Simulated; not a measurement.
# Calculations on Mg₄Te₄HC

## 1. Relaxation

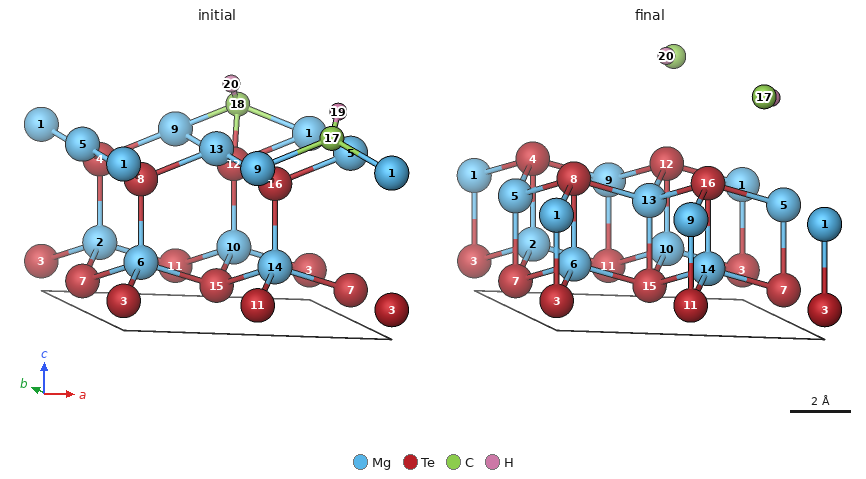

The structure of a slab of composition Mg$_{4}$Te$_{4}$HC before (left) and after (right) a constrained relaxation, at one scale.

Style: ball-and-stick. Shown: the cell of the calculation, outlined in the plane, without the vacuum (origin shifted), slightly off an axis.

It is C2H2 on MgTe(001), set down by a guess. The run prepares the start of a later molecular dynamics calculation, from a guessed geometry. 4 atoms are held fixed.

Computed with DFT PBE-D3(BJ), scalar-relativistic, plane waves, PAW. Set-up: plane-wave cutoff 420 eV; k-point mesh 2 × 2 × 1; occupations fermi dirac; smearing width 0.05 eV; no spin polarisation; atoms relaxed in a fixed cell; force threshold 0.08 eV/Å; at most 25 steps.

Question: What changed between the two?

Answer: Over 20 geometry steps the energy falls by 6.266 eV per cell of the calculation. The largest force component left free by the constraints goes from 1.4 to 0.039 eV/Å. The largest moves, 1.75 Å, are those of Mg5 and Mg13. Mg13 goes along the normal (−c). Largest moves by element: Mg 1.75 Å, C 1.61 Å, H 0.93 Å, Te 0.02 Å. The cell stays as it was. Near-neighbour distances that change, for instance: Mg9–C18 2.348 → 4.725 Å, Mg1–C18 2.603 → 4.862 Å, Mg1–C17 2.761 → 4.922 Å, Mg9–C17 2.726 → 4.801 Å. New near contacts form, among them: Mg13–Te15 (4.63 → 2.88 Å), Mg1–Te3 (4.63 → 2.90 Å), Mg5–Te7 (4.63 → 2.88 Å), Mg9–Te11 (4.63 → 2.90 Å). Near contacts open, among them: Mg1–C18 (2.60 → 4.86 Å), Mg9–C18 (2.35 → 4.73 Å), Te12–C18 (2.20 → 3.77 Å). Bond angles that change, for instance: C17–C18–H20 131.2° → 179.8°, C18–C17–H19 131.2° → 179.2°, Mg9–Te12–Mg10 108.9° → 72.5°.

## 2. Dynamics

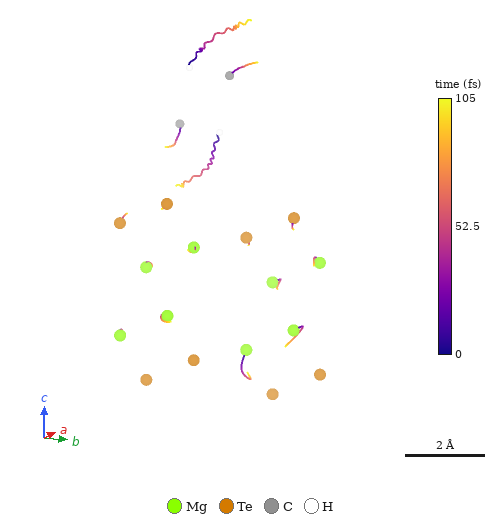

First-principles dynamics of C2H2 on MgTe(001) (20 atoms in the cell), 105 fs long. Lines trace each atom's path, coloured by time; spheres stand at the starting positions. Fixed atoms have no trace. Seen from a free direction in the simulation cell, with the vacuum cut short.

Theory: DFT PBE-D3(BJ), scalar-relativistic, plane waves, PAW. Run with plane-wave cutoff 420 eV; k-point mesh 2 × 2 × 1; Fermi-Dirac smearing 0.05 eV; 4 atoms held fixed; constant energy (NVE); velocities drawn for 1000 K; time step 0.5 fs.

Input
```yaml
crystal:
  lattice:
    - [9.180405, 0.0, 0.0]
    - [-4.590203, 7.950464, 0.0]
    - [0.0, 0.0, 16.626184]
  atoms:
    - { symbol: Mg, position: [0.16613361, 0.33325584, 0.23429322] }
    - { symbol: Mg, position: [0.33370627, 0.16707961, 0.11119385] }
    - { symbol: Te, position: [0.1666667, 0.3333333, 0.0601461] }
    - { symbol: Te, position: [0.33328164, 0.16647691, 0.28496512] }
    - { symbol: Mg, position: [0.16654802, 0.83341235, 0.23327509] }
    - { symbol: Mg, position: [0.33333927, 0.66655729, 0.11113761] }
    - { symbol: Te, position: [0.1666667, 0.8333333, 0.0601461] }
    - { symbol: Te, position: [0.33296984, 0.66694085, 0.28481232] }
    - { symbol: Mg, position: [0.66749641, 0.33340702, 0.23452544] }
    - { symbol: Mg, position: [0.83311299, 0.16650726, 0.11118531] }
    - { symbol: Te, position: [0.6666667, 0.3333333, 0.0601461] }
    - { symbol: Te, position: [0.83278786, 0.1651154, 0.28436137] }
    - { symbol: Mg, position: [0.66615492, 0.83271038, 0.23316425] }
    - { symbol: Mg, position: [0.83308218, 0.66640251, 0.11110351] }
    - { symbol: Te, position: [0.6666667, 0.8333333, 0.0601461] }
    - { symbol: Te, position: [0.83367096, 0.66727638, 0.28475541] }
    - { symbol: C, position: [0.00078095, 0.52835329, 0.47482604] }
    - { symbol: C, position: [-0.07578806, 0.37855906, 0.48670282] }
    - { symbol: H, position: [0.06856117, 0.66084729, 0.46344992] }
    - { symbol: H, position: [-0.14413724, 0.24568527, 0.49726009] }
basis:
  ecutwfc: 420.0
kpoints:
  mp_grid: { grid: [2, 2, 1] }
hamiltonian:
  xc: pbe
  dispersion: d3bj
scf:
  occupations: { method: fermi_dirac, width: 0.05 }
  lower_state_search: "off"
md:
  timestep: 0.5
  n_steps: 210
  ensemble: nve
  temperature: 1000.0
  initial_velocities: maxwell_boltzmann
  seed: 109911
  constraints: [{ sites: [2, 6, 10, 14] }]
```

Command:
```bash
dft run input.yaml --threads 4 --pin off --max-ram 10240MiB --backend cpu --events-out ev --progress --plain --runs-dir out
```

Question: What do the traces tell about the motion?

Answer: In the second half of the run the atoms are, in the root-mean-square, this far from where they began (common drift taken out): H 1.59 Å, C 0.66 Å, Mg 0.31 Å, Te 0.25 Å. The run lasts only 105 fs, too short to tell vibration from diffusion. The total energy stays between 0 and 0.1 meV per atom of its start. A straight-line fit has a slope that amounts to +0.0026 meV per atom over 105 fs (under 0.1 % of the mean kinetic energy), its mean offset in the second half is 0.1 %, and the ripple about the line is 0.2 % of the kinetic energy's fluctuation. With a drift under 2 % and a ripple under 7 %, the integration is accurate.

Cost: 19 min on 4 threads of Intel(R) Xeon(R) Platinum 8488C (Sapphire Rapids), on a shared host, peak memory 3.2 GiB.

## 3. Energy conservation

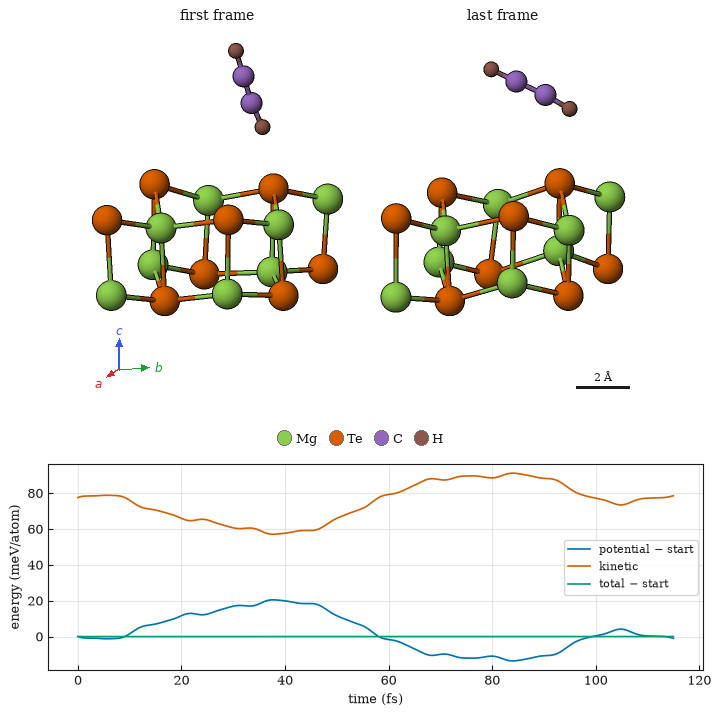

Molecular dynamics of C2H2 on MgTe(001) (20 atoms in the cell), 115 fs long. It starts from the last geometry of an earlier run, with fresh velocities. A ball-and-stick model of the simulation cell, with the vacuum cut short, seen slightly off an axis. Bonds to atoms that aren't drawn are left out.

Method: DFT PBE-D3(BJ), scalar-relativistic, plane waves, PAW. Set-up: plane-wave cutoff 420 eV; k-point mesh 2 × 2 × 1; Fermi-Dirac smearing 0.05 eV; 4 atoms held fixed; constant energy (NVE); velocities drawn for 750 K; time step 0.5 fs.

Q: Is this trajectory numerically sound?

A: The total energy stays between −0.001 and 0.03 meV per atom of its start. A straight-line fit has a slope that amounts to +0.0017 meV per atom over 115 fs (under 0.1 % of the mean kinetic energy), its mean offset in the second half is under 0.1 %, and the ripple about the line is under 0.1 % of the kinetic energy's fluctuation. With a drift under 2 % and a ripple under 7 %, the integration is accurate. Over the second half the temperature averages 806 K (spread ±55 K). The potential energy in the second half lies on average 5.7 meV per atom below the first frame.
